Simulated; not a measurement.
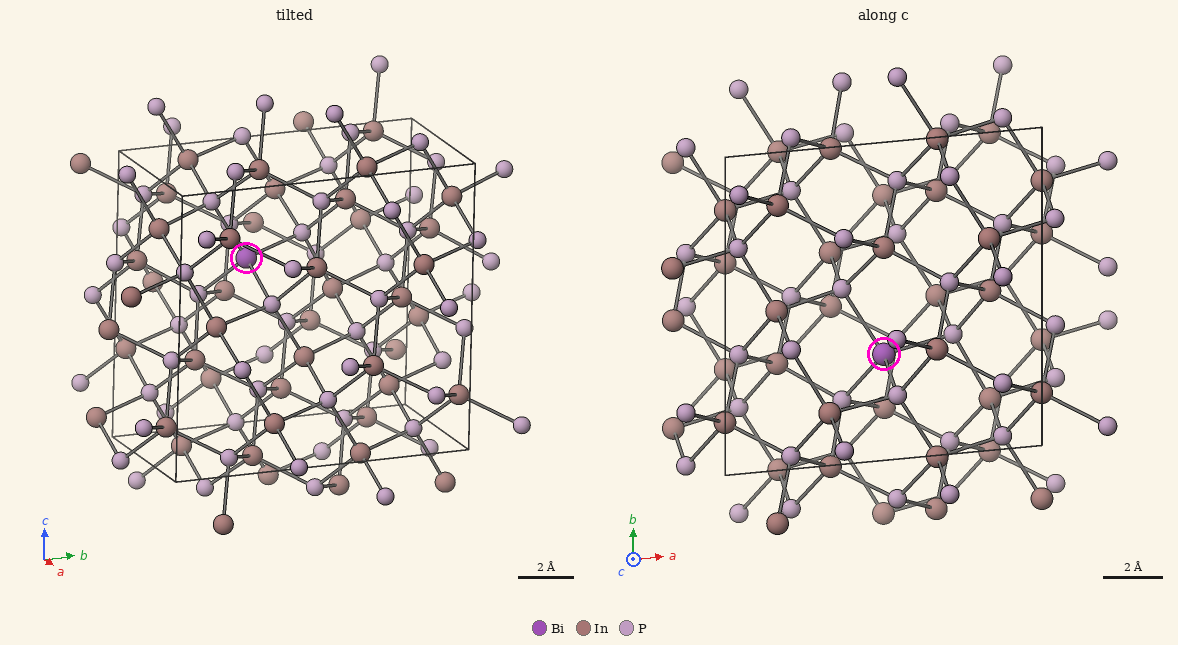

Crystal structure, ball-and-stick style, seen slightly off an axis and along the c axis. The frame is the simulation cell; atoms at its boundary are shown with their periodic copies. Every bond is drawn to its end, so some atoms lie outside the box.

The composition is In23BiP24.

Q: Give the coordination environment of In.

A: Four P in a tetrahedral arrangement at about 2.6 Å.

Q: What sits at the ringed site, and what is around it?

A: It is the only bismuth atom in the cell, bonded to four P in a tetrahedral arrangement at about 2.7 Å.

Q: In how many dimensions do the bonds extend?

A: The bonds build a three-dimensional framework.

Q: Coordination numbers?

A: Going by the bonds shown, the numbers of neighbours are P 4.

The structure comes from a structure listed in the Materials Project, repeated into a supercell with a point defect put in. The atoms were relaxed in a fixed cell with the program, DFT PBE, scalar-relativistic, plane waves, PAW.

Timing: the PBE relaxation behind this (48 atoms in its input) took 80 s on 4 threads of Arm Neoverse V1, with a peak memory of 2.1 GiB. The host was shared, so the time is rough. The program was a development build.
